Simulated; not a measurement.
MgAl2S4

MgAl2S4, 56 atoms, a = 10.24 Å, b = 10.24 Å, c = 10.24 Å, α = 90.00°, β = 90.00°, γ = 90.00°.

Space group Fd-3m; a structure from a database of computed crystals, not necessarily the ambient phase; started from the database_227 prototype, which need not be the ambient phase.

Theory: DFT PBE, scalar-relativistic, plane waves, PAW.

In a PAW calculation such maps are meaningful between the atoms, not at the nuclei.

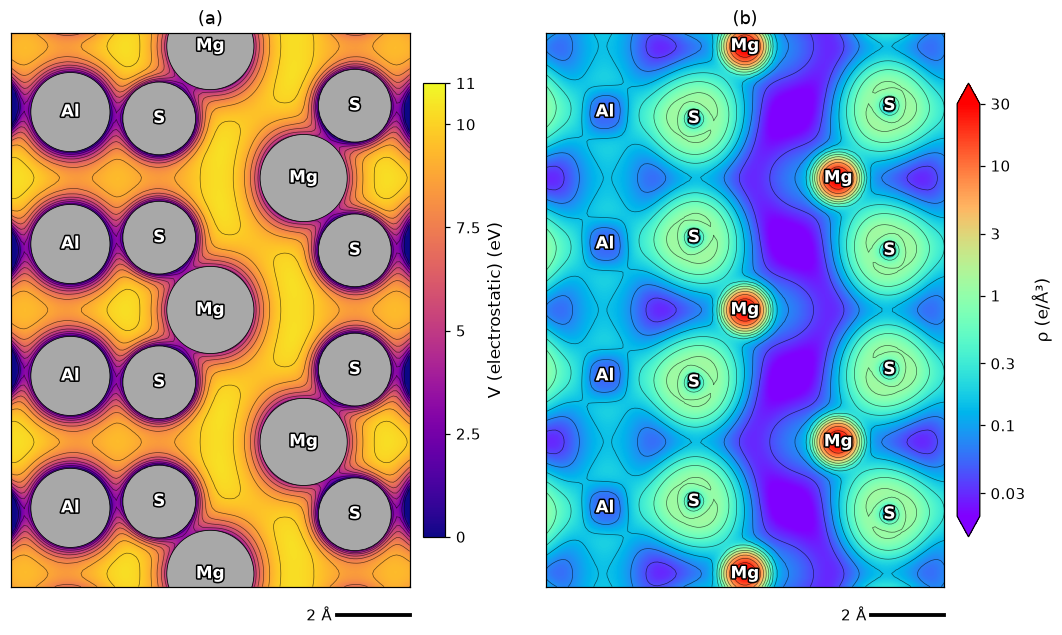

Figure 1. (a) electrostatic potential energy of an electron; (b) valence charge density (pseudo) on the (101) plane of the conventional cell. Grey discs cover the atomic cores in the potential map.

Q: What do the fields say about this system?

A: Atoms in the plane: Mg, Al and S. Mg–S (2.43 Å): the density is about 0.39 e/Å³ at the midpoint. Al–S (2.44 Å): the density is about 0.44 e/Å³ at the midpoint. Between the atoms the lowest density in this plane is 0.01 e/Å³. Outside the cores the potential energy rises away from the atoms and is highest about 1.9 Å from the nearest atoms; its zero is arbitrary.

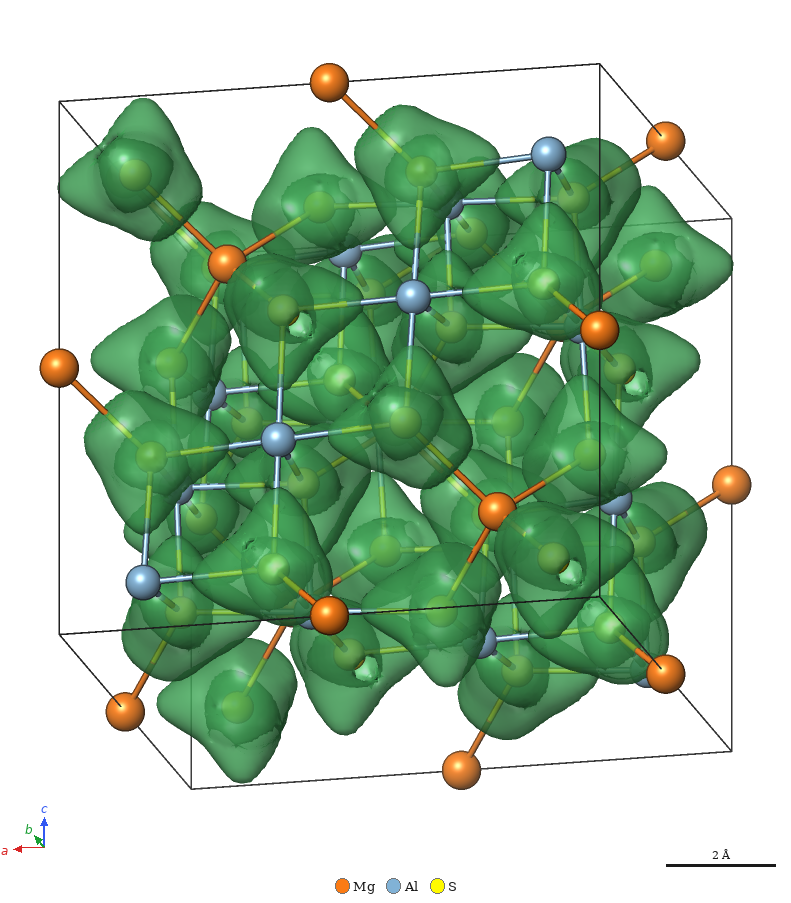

Figure 2. Isosurface of the electron localisation function at 0.8 (green), seen at an oblique angle. Core shells and regions of very low density are left out. Sticks mark near contacts.

Q: Describe the localisation domains.

A: The ELF exceeds this value in 32 regions on S in which the atom's valence shell and bonds are merged, counted in one cell of 56 atoms. Any copies at cell faces, edges or corners count once. Along the contacts the grid gives the following. Mg–S (2.43 Å): the ELF peaks at about 0.95 in the valence shell of S, 0.9 Å from its nucleus, and falls to about 0.05 next to Mg (an ionic contact with no shared pair). Al–S (2.44 Å): the ELF peaks at about 0.90 in the valence shell of S, 0.9 Å from its nucleus, and is about 0.90 at the midpoint.

Q: Does the calculation make it a metal, or give it a gap?

A: It is gapped, with a Kohn–Sham gap of 2.5 eV on the k-point mesh (the band edges may lie off the mesh, which would make the gap smaller).

Cost: the PBE cell relaxation behind this (14 atoms in its input) took 30 s of wall time on one thread of Arm Neoverse V2, with a peak memory of 0.52 GiB. Command: `dft run input.yaml --threads 1 --pin off --max-ram 2560MiB --backend cpu --events-out ev --progress --plain --runs-dir out`. The host was shared, and the program was a development build.
